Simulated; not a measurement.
The structure in question:

```
Sn O
1.0
     3.80200    0.00000    0.00000
     0.00000    3.80200    0.00000
     0.00000    0.00000    4.83600
Sn O
2 2
Direct
  0.50000 0.00000 0.23850
  0.00000 0.50000 0.76150
  0.50000 0.50000 0.87593
  0.00000 0.00000 0.00000
```

**Summarise the structure in words.**

The stoichiometry is SnO. The structure has Pmm2 (No. 25) symmetry and a primitive orthorhombic lattice. Cell content: 2 Sn, 2 O, that is 2 formula units. About every Sn there are four O at 1.98 to 2.59 Å. Every O atom has four Sn at 1.98 to 2.59 Å as neighbours. The contacts within bonding distance build SnO layers parallel to (001).

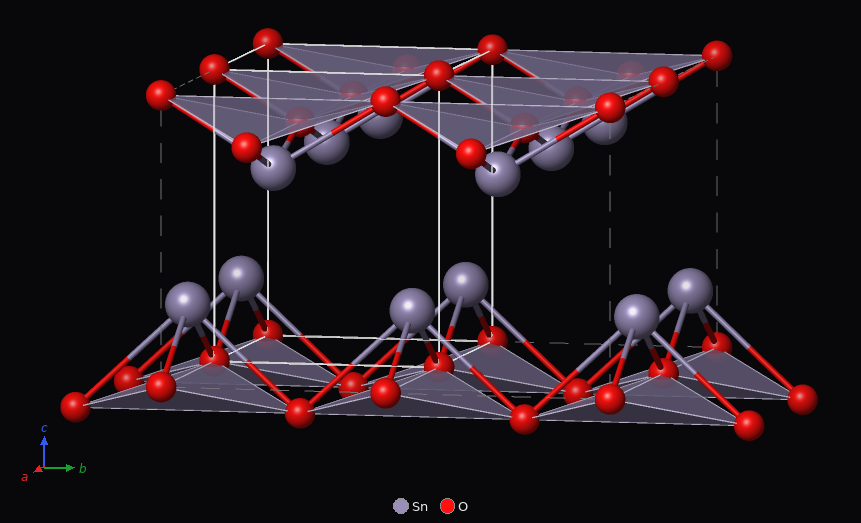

A polyhedral rendering, viewed slightly off an axis. The drawing covers 2×2×1 cells, and the solid lines enclose one conventional unit cell. Some neighbours outside the box are added. Colours: tin purple, oxygen red.

The cell started as a structure as deposited in the Crystallography Open Database. The cell was then strained or its atoms displaced on purpose. It was run through an electronic-structure code as a DFT input.

At this level of theory the run's own cell isn't at rest (compressed, at 9 GPa and forces up to 3.2 eV/Å), so its distances can differ from those at equilibrium, the more so the softer the solid.

Run time: the PBE single point behind this (4 atoms in its input) took 87 s (wall time) on one thread of Intel Xeon at 2.5 GHz (Skylake/Cascade Lake), with a peak memory of 0.7 GiB. Command: `dft run input.yaml --threads 1 --pin off --max-ram 2560MiB --backend cpu --events-out ev --progress --plain --runs-dir out`. The host was shared, and the program was a development build.
